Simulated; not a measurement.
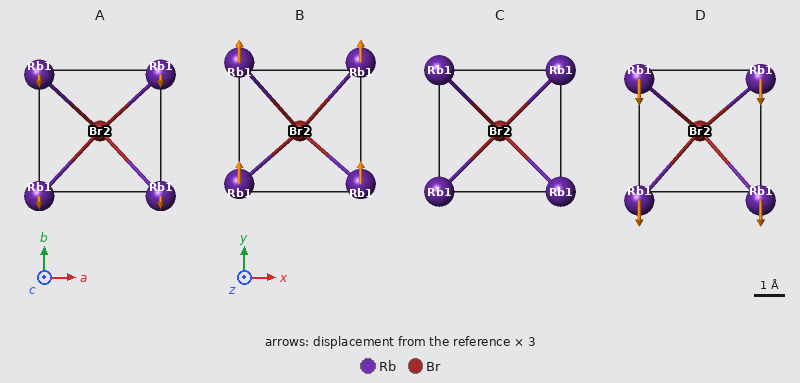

Crystalline RbBr (Pm-3m): the whole Rb sublattice is shifted rigidly, along Cartesian [0 1 0], all else fixed. A ball-and-stick model of the cell of the calculation, repeated 1 × 1 × 2 with one cell outlined, seen along the c axis. Orange arrows: displacements from the reference.

Computed with an electronic-structure code, DFT PBE, scalar-relativistic, plane waves, PAW. (plane-wave cutoff 420 eV; k-point mesh 6 × 6 × 6; occupations gaussian; smearing width 0.05 eV; no spin polarisation). Energies (free energies at the smearing named) are counted from the cell as listed in its source, which wasn't relaxed.

### Order these geometries by energy, lowest first.

Lowest first: C (the displacement 0.00 Å, 0.0 meV/cell), A (the displacement −0.15 Å, 9.2 meV/cell), B (the displacement 0.2625 Å, 28.3 meV/cell), D (the displacement −0.30 Å, 37.0 meV/cell). Over the whole scan: of the computed points the lowest is at the displacement 0.00 Å, 0.0 meV/cell. A fit over the points gives a curvature at zero of about 0.81 eV/Å² per cell. The well is symmetric. At the highest point the shortest interatomic distance is 3.41 Å, against 3.57 Å in the reference. The distortion takes the space group from Pm-3m to P4mm.

Timing: 9 of the runs behind this (PBE single point; inputs of 2 atoms) needed 1.4 to 3.8 s of wall time each (median 3.7 s), on one thread (processor not recorded). Launch command: `dft run input.yaml --threads 1 --pin off --max-ram 1228MiB --backend cpu --events-out ev --progress --plain --runs-dir out`. The program was a development build.
